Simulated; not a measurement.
System: CsGeI3.

Space group Cm. Spin-orbit coupling, left out here, splits and shifts the levels of such heavy elements, by tenths of an eV up to several eV. The cell comes from a database of computed structures, not from a measurement.

```
Cs Ge I
1.0
     8.70673    0.00000    0.00000
     0.00000    8.44837    0.00000
    -0.32427    0.00000    6.11950
Cs Ge I
2 2 6
Direct
  0.41099 0.50000 0.58661
  0.91099 0.00000 0.58661
  0.37265 0.00000 0.13414
  0.87265 0.50000 0.13414
  0.41162 0.00000 0.58077
  0.91162 0.50000 0.58077
  0.16437 0.24444 0.09324
  0.66437 0.74444 0.09324
  0.16437 0.75556 0.09324
  0.66437 0.25556 0.09324
```

Level of theory: DFT PBE, scalar-relativistic, plane waves, PAW.

**What makes up the frontier states of this crystal?**

It is gapped, with a Kohn–Sham gap of 1.0 eV on the k-point mesh.
The top of the valence band: I 5p (65 %), Ge 4s (25 %) and Ge 4p (10 %) by Löwdin projection on a minimal orbital set; in space I about 70 %, Ge about 30 % and Cs little.
The bottom of the conduction band: Ge 4p (75 %) and I 5p (20 %) by Löwdin projection on a minimal orbital set; in space I about 55 %, Ge about 45 % and Cs little. The two measures disagree here: the projection uses a minimal set of atomic orbitals, while the spatial cells share out diffuse density by volume.

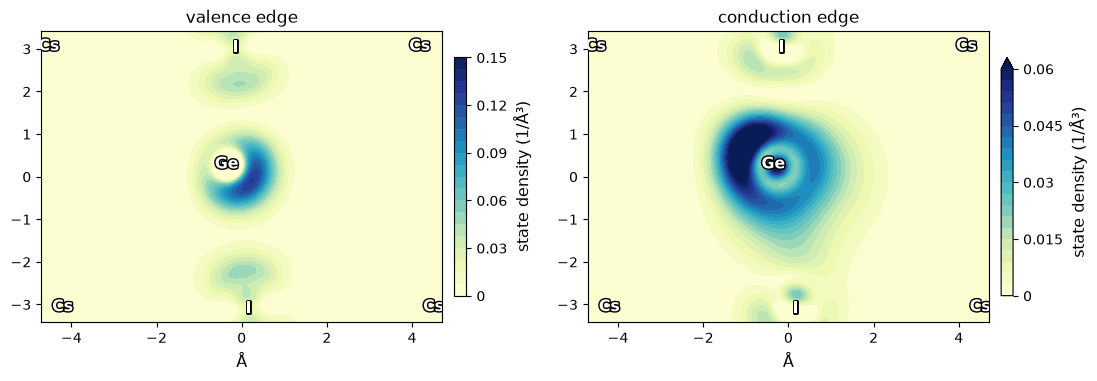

Computed densities of these states (windows −0.6 to 0.0 eV and +1.0 to +1.6 eV about the valence-band maximum) on the (010) plane of the conventional cell.

Core electrons are frozen (PAW), so the fields are smoothed inside the atomic spheres.

The run took 13 s on 2 threads of Intel(R) Xeon(R) Processor @ 2.70GHz (shared host), peak memory 0.58 GiB.
